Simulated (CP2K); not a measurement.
**Energy of ZnPt along an even scaling of the cell**

System: ZnPt (P4/mmm, 2 atoms in the cell).
Method: Kohn-Sham DFT of a periodic cell, PBEsol, GTH-PBE with UZH-TZVP basis, no spin polarisation (CP2K 2026.2).

The 6 runs differ only in the geometry, by an even scaling of the cell at fixed fractional positions. The structure derives from an entry of the Crystallography Open Database.

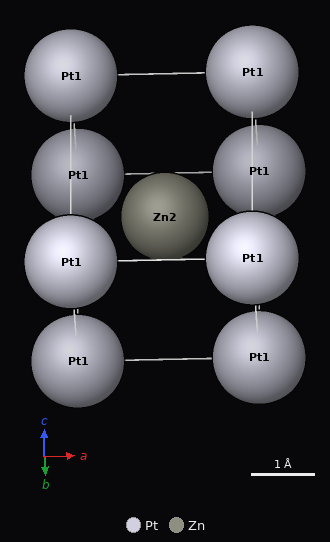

Figure 1. The structure of run 4 (spheres-only view of the cell of the calculation, seen at an oblique angle; atoms are numbered from 1 in the order of the input). An atom can appear more than once, as a periodic image.

**Input of run 4**
```
&GLOBAL
  PROJECT znpt_eos
  RUN_TYPE ENERGY_FORCE
  PRINT_LEVEL LOW
&END GLOBAL
&FORCE_EVAL
  METHOD QS
  STRESS_TENSOR ANALYTICAL
  &DFT
    BASIS_SET_FILE_NAME BASIS_MOLOPT_UZH
    POTENTIAL_FILE_NAME POTENTIAL_UZH
    WFN_RESTART_FILE_NAME previous-RESTART.kp
    &MGRID
      CUTOFF 450
      REL_CUTOFF 60
      NGRIDS 5
    &END MGRID
    &QS
      METHOD GPW
      EPS_DEFAULT 1.0E-10
    &END QS
    &KPOINTS
      SCHEME MONKHORST-PACK 9 9 8
      GAMMA_CENTERED T
      SYMMETRY T
      SYMMETRY_BACKEND SPGLIB
    &END KPOINTS
    &SCF
      SCF_GUESS RESTART
      EPS_SCF 1.0E-6
      MAX_SCF 100
      ADDED_MOS 13
      CHOLESKY OFF
      EPS_EIGVAL 1.0E-7
      &DIAGONALIZATION ON
        ALGORITHM STANDARD
      &END DIAGONALIZATION
      &MIXING ON
        METHOD BROYDEN_MIXING
        ALPHA 0.4
        BETA 1.5
        NBUFFER 8
      &END MIXING
      &SMEAR ON
        METHOD FERMI_DIRAC
        ELECTRONIC_TEMPERATURE [K] 580.226
      &END SMEAR
    &END SCF
    &XC
      &XC_FUNCTIONAL
        &GGA_X_PBE_SOL
        &END GGA_X_PBE_SOL
        &GGA_C_PBE_SOL
        &END GGA_C_PBE_SOL
      &END XC_FUNCTIONAL
    &END XC
    &PRINT
      &KPOINTS ON
      &END KPOINTS
      &MULLIKEN ON
      &END MULLIKEN
      &MO ON
        ENERGIES T
        OCCUPATION_NUMBERS T
        &EACH
          QS_SCF 0
        &END EACH
        ADD_LAST NUMERIC
      &END MO
    &END PRINT
  &END DFT
  &SUBSYS
    &CELL
      A 2.8829674402 0.0000000000 0.0000000000
      B 0.0000000000 2.8829674402 0.0000000000
      C 0.0000000000 0.0000000000 3.5332457106
      PERIODIC XYZ
    &END CELL
    &COORD
      SCALED
      Pt  0.0000000000 0.0000000000 0.0000000000
      Zn  0.5000000000 0.5000000000 0.5000000000
    &END COORD
    &KIND Pt
      BASIS_SET TZVP-MOLOPT-PBE-GTH-q18
      POTENTIAL GTH-PBE-q18
    &END KIND
    &KIND Zn
      BASIS_SET TZVP-MOLOPT-PBE-GTH-q12
      POTENTIAL GTH-PBE-q12
    &END KIND
    &PRINT
      &ATOMIC_COORDINATES ON
      &END ATOMIC_COORDINATES
      &CELL ON
      &END CELL
      &SYMMETRY ON
      &END SYMMETRY
    &END PRINT
  &END SUBSYS
  &PRINT
    &FORCES ON
    &END FORCES
    &STRESS_TENSOR ON
    &END STRESS_TENSOR
  &END PRINT
&END FORCE_EVAL
```

Command:
```bash
OMP_NUM_THREADS=1 cp2k.psmp -i znpt_eos.inp -o znpt_eos.out
```

Run 2 differs from it as follows:
```diff
-      A 2.8829674402 0.0000000000 0.0000000000
-      B 0.0000000000 2.8829674402 0.0000000000
-      C 0.0000000000 0.0000000000 3.5332457106
+      A 2.8252925524 0.0000000000 0.0000000000
+      B 0.0000000000 2.8252925524 0.0000000000
+      C 0.0000000000 0.0000000000 3.4625617524
```

**Results, with one run withheld**

| run | volume per atom (Å³) | free energy per atom, from the lowest run given (meV) | pressure (GPa) |
| --- | --- | --- | --- |
| 1 | 13.532 | 11.55 | 8.14 |
| 2 | 13.820 | ? | ? |
| 3 | 14.107 | 0.00 | −1.21 |
| 4 | 14.683 | 17.89 | −8.44 |
| 5 | 14.971 | 35.79 | −11.41 |
| 6 | 15.259 | 58.69 | −14.03 |

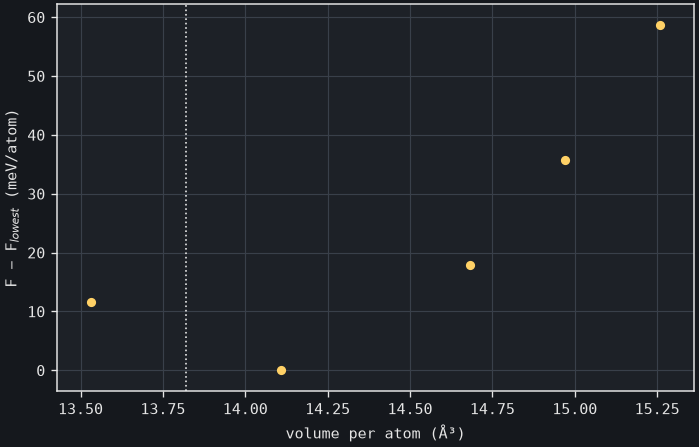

Figure 2. Free energy per atom of the runs given; the dotted line marks run 2.

Fit the runs given and predict run 2.

A cubic polynomial in V^(−2/3) (the Birch–Murnaghan form), fitted to the 5 runs given, misses them by at most 0.01 meV per atom. With x = V^(−2/3) − 0.16827 Å⁻², it reads F = 8.9526 − 4985.3 x + 6.6116e+05 x² + 2.2891e+06 x³ (meV per atom). At run 2 it gives 1.61 meV per atom, and the run itself gives 1.66. The slope of the fit gives a pressure −dF/dV of 3.11 GPa there, and the run prints 3.15 GPa. The fit has its minimum at 14.022 Å³ per atom, where V d²F/dV² gives 206 GPa. Cell shape and fractional positions are held, so this is the stiffness under even scaling; the relaxed bulk modulus wasn't computed.

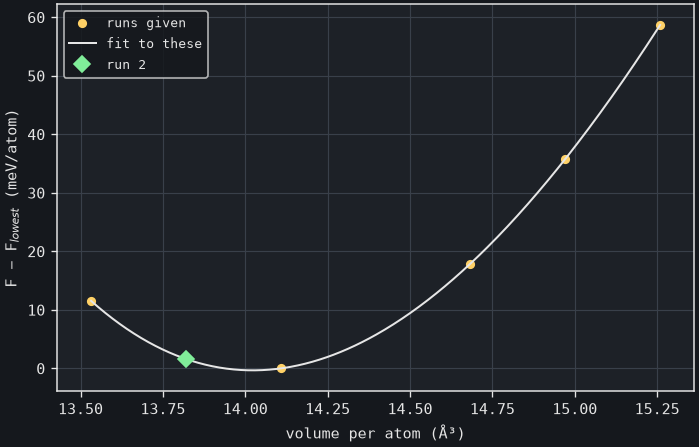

Figure 3. The fit and the withheld run.

**Some lines of the output (run 2)**
```
[...]
 CELL| Volume [angstrom^3]:                                            27.639131
 CELL_REF| Volume [angstrom^3]:                                        27.639131
                        Smear method:                                FERMI_DIRAC
  Step     Update method      Time    Convergence         Total energy    Change
  Fermi energy:                                                 0.44540353274183
  Total energy:                                              -180.55848657456082
  Total energy (extrapolated to T->0):                       -180.55841332232248
 MO| E(Fermi):            0.445404 a.u.         12.120047 eV
 MO| Band gap:            0.120758 a.u.          3.285984 eV
```

Notes: Spin–orbit coupling is left out, which matters for Pt.

Run times: 6 timed runs behind this (PBEsol single point; inputs of 2 atoms) took 88 s to 2.3 min of wall time each (median 95 s), on one thread of Arm Neoverse V2. The hosts were shared with other jobs, which can slow a run.
